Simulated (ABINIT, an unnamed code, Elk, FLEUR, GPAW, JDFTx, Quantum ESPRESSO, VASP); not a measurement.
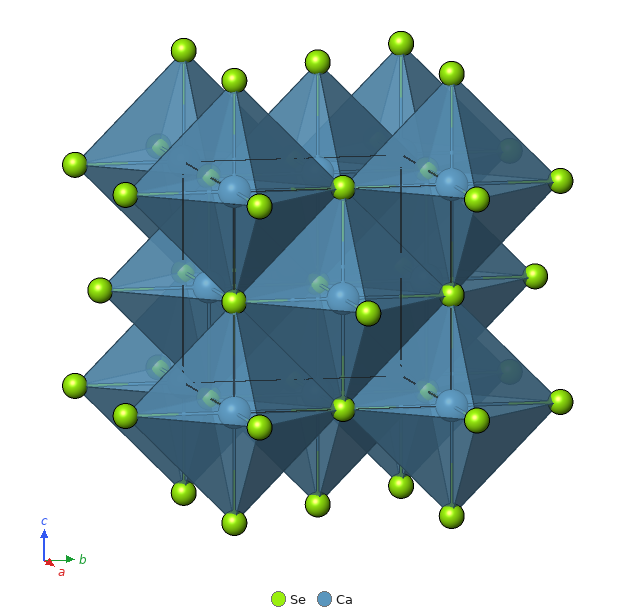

CaSe, rock salt (NaCl type), space group Fm-3m (No. 225), a = 5.912 Å, b = 5.912 Å, c = 5.912 Å, α = 90.00°, β = 90.00°, γ = 90.00° (25.83 Å³/atom). The image is a polyhedral drawing of a crystal, viewed slightly off an axis. The wireframe shows the conventional unit cell. Some neighbours outside the box are added. The cell is a structure as deposited in the Crystallography Open Database.

The cell was scaled uniformly, at fixed shape and fractional positions, in eight programs or potential sets. Alike in all runs: functional PBE; k mesh 8 × 8 × 8 on the run's cell of 2 atoms; occupations fermi-dirac, width 0.05 eV; no spin polarisation; no spin-orbit coupling.

Energies from ABINIT (JTH PAW PBE v2.0):

| volume (Å³/atom) | E − E(lowest point) (meV/atom) |
| --- | --- |
| 24.280 | 30.34 |
| 24.796 | 16.87 |
| 25.313 | 7.62 |
| 25.829 | 2.09 |
| 26.346 | 0.00 |
| 26.863 | 0.93 |
| 27.379 | 4.65 |

What equilibrium volume and bulk modulus do these points give?

V0 = 26.44 Å³/atom (a0 = 5.958 Å), B0 = 47.6 GPa and B0′ = 4.3. V0 lies 2.3 % above the volume of the cell as given.

The same fit in all programs:

| program | V0 (Å³/atom) | a0 (Å) | B0 (GPa) | B0′ |
| --- | --- | --- | --- | --- |
| ABINIT (JTH PAW PBE v2.0) | 26.44 | 5.958 | 47.6 | 4.3 |
| unnamed code (unnamed-code PAW soft_1) | 26.44 | 5.958 | 47.8 | 4.1 |
| FLEUR (all-electron) | ? | ? | ? | ? |
| GPAW (PAW data 1.2.1) | 26.56 | 5.967 | 47.9 | 4.0 |
| JDFTx (PseudoDojo 0.5 standard) | 26.42 | 5.957 | 47.8 | 4.1 |
| Elk (all-electron) | 26.44 | 5.958 | 47.8 | 4.1 |
| Quantum ESPRESSO (SSSP 1.3 efficiency) | 26.44 | 5.958 | 47.9 | 4.1 |
| VASP (PBE potentials, release 64 Se, Ca_sv) | 26.54 | 5.966 | 47.7 | 4.1 |

Estimate the row of FLEUR (all-electron).

V0 = 26.44 Å³/atom, a0 = 5.958 Å, B0 = 47.9 GPa and B0′ = 4.1. The other rows span 26.42 to 26.56 Å³/atom and 47.6 to 47.9 GPa.

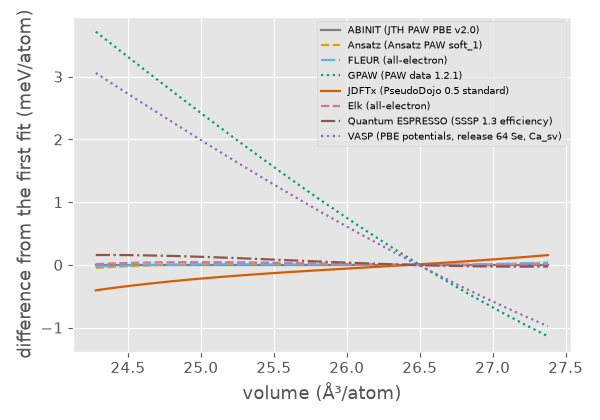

Each fitted curve, counted from its own minimum, less that of ABINIT (JTH PAW PBE v2.0). With one functional throughout, the spread comes from potentials, basis sets and numerical settings; B0′ is uncertain by a few tenths over so narrow a range.

Wall times with 2 atoms in the input: PBE equation of state in the unnamed code, 9.8 s on one thread. The hosts were shared, and the unnamed code was a development build. Quantum ESPRESSO was version 7.5.
